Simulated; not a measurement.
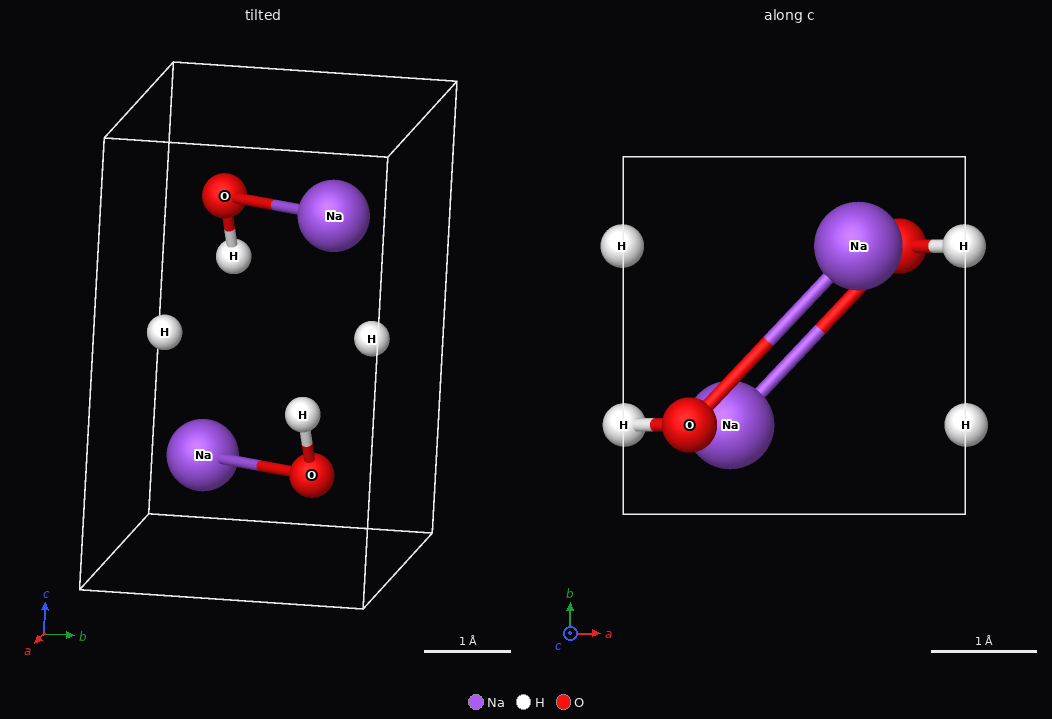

We look at a ball-and-stick model of the crystal slightly off an axis and along the c axis. The edges of the conventional unit cell are marked. Cell: a = 3.37 Å, b = 3.44 Å, c = 5.33 Å, α = 90.00°, β = 103.03°, γ = 90.00°.

Origin of the cell: a structure as deposited in the Crystallography Open Database. Earlier steps of the study may have refined or changed the cell and positions. The program was used for an electronic-structure calculation on it.

> Describe the crystal.

The material is NaHO. Space group P2_1/m (No. 11), lattice primitive monoclinic. Content of the cell: 2 Na, 2 H, 2 O (Z = 2). Na bonds to five O in a distorted square pyramidal arrangement at about 2.3 to 2.5 Å. H is linked to one O at about 1.0 Å. The neighbours of O are five Na and one H (about 2.3 to 2.5 Å to Na, 1.0 Å to H). The contacts within bonding distance build NaHO layers parallel to (001).

Computational set-up: DFT PBE+D3(BJ), scalar-relativistic, plane waves, PAW, a kinetic-energy cutoff of 420 eV, k-points about 0.30 Å⁻¹ apart, Gaussian smearing of 0.02 eV, no spin polarisation.

> How large a gap does the method give, if there is one?

An insulator at this level, with a gap of 3.39 eV, direct.

> What charge does Bader's analysis assign to each element?

Na +0.86 e; H +0.49 e; O -1.34 e.

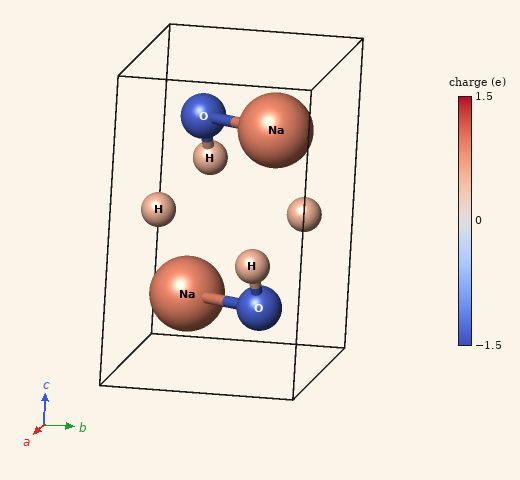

The atoms coloured by those charges. The run's cell of 6 atoms is drawn, so axes and origin can differ from the first picture.

> Does this geometry sit at a stationary point of the energy?

Yes. All forces vanish to within 0.01 eV/Å. The pressure is 0.0 GPa, close to zero.

Time and hardware: the PBE+D3(BJ) single point behind this (6 atoms in its input) took 71 s (wall time) on one thread of Intel Xeon Platinum 8488C (Sapphire Rapids). Command: `dft run input.yaml --threads 1 --pin off --max-ram 2560MiB --backend cpu --events-out ev --progress --plain --runs-dir out`. The host was shared, so the time is rough. The program was a development build.
